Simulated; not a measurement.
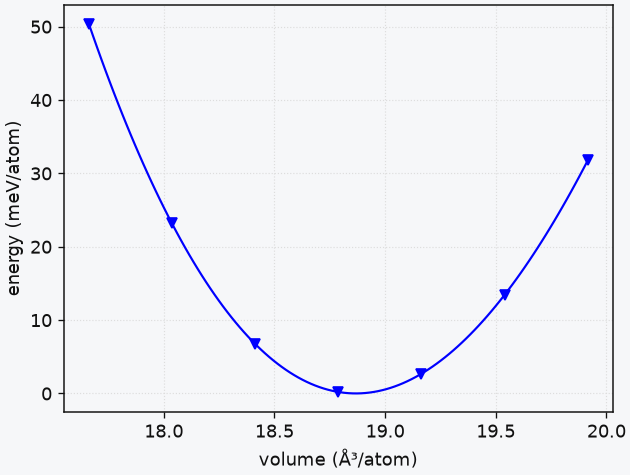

The figure shows the energy against volume for Ta, space group Fm-3m (No. 225).

Starting cell:
```
CELL_PARAMETERS angstrom
0.00000 2.11000 2.11000
2.11000 0.00000 2.11000
2.11000 2.11000 0.00000
ATOMIC_POSITIONS crystal
Ta 0.00000 0.00000 0.00000
```

Calculation: plane-wave DFT, no spin polarisation; energies at scaled volumes of the given cell, shape and fractions fixed, counted from the fit's minimum, third-order Birch-Murnaghan fit. Level: PBE.

```json
{"setting": "k mesh", "value": "11×11×11"}
{"setting": "occupations", "value": "Fermi–Dirac"}
{"setting": "smearing width", "value": "0.05 eV"}
{"setting": "potentials", "value": "built-in PAW"}
{"setting": "wave cutoff", "value": "420 eV"}
{"setting": "density cutoff", "value": "1680 eV"}
```

From this curve and the settings, what does the calculation give for the pressure at the same points?

The pressure falls from 14.04 GPa at volume 17.66 Å³/atom to −9.32 GPa at 19.92 Å³/atom, and changes sign near 18.87 Å³/atom.

| volume (Å³/atom) | pressure (GPa) |
| --- | --- |
| 17.66 | 14.04 |
| 18.04 | 9.24 |
| 18.41 | 4.84 |
| 18.79 | 0.81 |
| 19.16 | −2.88 |
| 19.54 | −6.25 |
| 19.92 | −9.32 |

Cost: a run of the PBE equation of state behind this took 6.2 s of wall time on one thread of Intel Xeon at 2.3 GHz. The host was shared, and the program was a development build.
